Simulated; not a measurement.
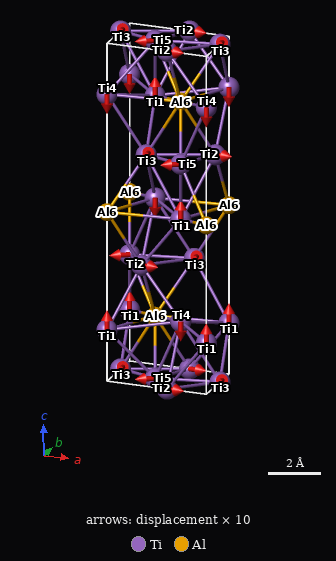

A relaxation of crystalline Ti$_{5}$Al (a generated structure, set up in R32). The starting structure is drawn; red arrows show the displacements (the part carried along by the change of the cell is left out), magnified 10 times.

A ball-and-stick model of the conventional cell (3 times the calculation's cell), seen slightly off an axis. Lengths and directions refer to the drawn axes.

Case: Si → Al on all its sites, cell and atoms relaxed.

Computed with an electronic-structure code, DFT PBE, scalar-relativistic, plane waves, PAW. Settings: plane-wave cutoff 420 eV; k-point mesh 12 × 12 × 12; occupations gaussian; smearing width 0.1 eV; no spin polarisation; cell and atoms relaxed; force threshold 0.01 eV/Å; at most 60 steps.

Describe the change and its energy.

Answer. The largest moves relative to the cell, 0.087 Å, are those of Ti2, Ti3 and Ti5. Ti2 goes along +a. Al stays in place. The drawn cell changes as follows: a = b 5.087 → 5.067 Å (−0.4 %), c 13.415 → 13.812 Å (+3.0 %); the volume changes by +2.2 %. Near-neighbour distances that change, for instance: Ti2–Al6 2.727 → 2.796 Å, Ti2–Ti3 2.705 → 2.749 Å, Ti1–Ti2 2.858 → 2.896 Å, Ti1–Ti4 2.965 → 2.938 Å. The space group stays R32 (No. 155). After 3 accepted moves (4 points after the start) the energy has fallen by 14.7 meV per atom. The largest force component goes from 0.3 to 0.0022 eV/Å. The pressure goes from 3.01 to 0.02 GPa. At 1 point the geometry stayed and the basis and grid were re-selected for the new cell (energy shift of 0.1 meV per atom at most each time). The run took 5.2 min on 1 thread of Intel(R) Xeon(R) Platinum 8375C CPU @ 2.90GHz (Ice Lake) (shared host), peak memory 0.82 GiB.
